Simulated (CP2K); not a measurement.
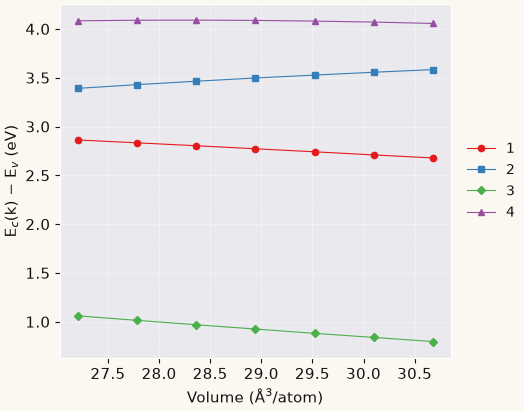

Lowest conduction level at each named k point, counted from the valence-band top at Γ. The curves are numbered.

System: zincblende CdSe, space group F-43m (No. 216), 2 atoms in the primitive cell. The cell is scaled uniformly. CP2K; r2SCAN, POTENTIAL_UZH Cd GTH-SCAN-q12, Se GTH-SCAN-q6; TZVP-MOLOPT-SCAN-GTH basis, no spin polarisation, no spin-orbit coupling, 8×8×8 k mesh, Fermi-Dirac smearing of 0.026 eV.

Question: Which curve belongs to which k point: K, L, X and Γ?

Answer: 1 is L; 2 is X; 3 is Γ; 4 is K. Γ falls by 0.26 eV, L falls by 0.18 eV, X rises by 0.19 eV and K stays within 0.03 eV.

Question: Which of these conduction levels is lowest, and does that change?

Answer: The lowest is the one at Γ, over the whole range, so among these points the gap stays direct.

The basis of atomic orbitals isn't converged, which shifts gaps and empty levels. Spin-orbit coupling is left out, which matters for Se. LDA, GGA and most meta-GGA functionals understate gaps. The usual form of CdSe is wurtzite, though both occur.

Cost: 7 timed runs behind this (r2SCAN single point; inputs of 2 atoms) needed 77 s to 2.2 min of wall time each (median 99 s), on one thread of Intel Xeon Platinum 8375C (Ice Lake). Launch command: `OMP_NUM_THREADS=1 cp2k.psmp -i cdse_eos.inp -o cdse_eos.out`. The hosts were shared with other jobs.
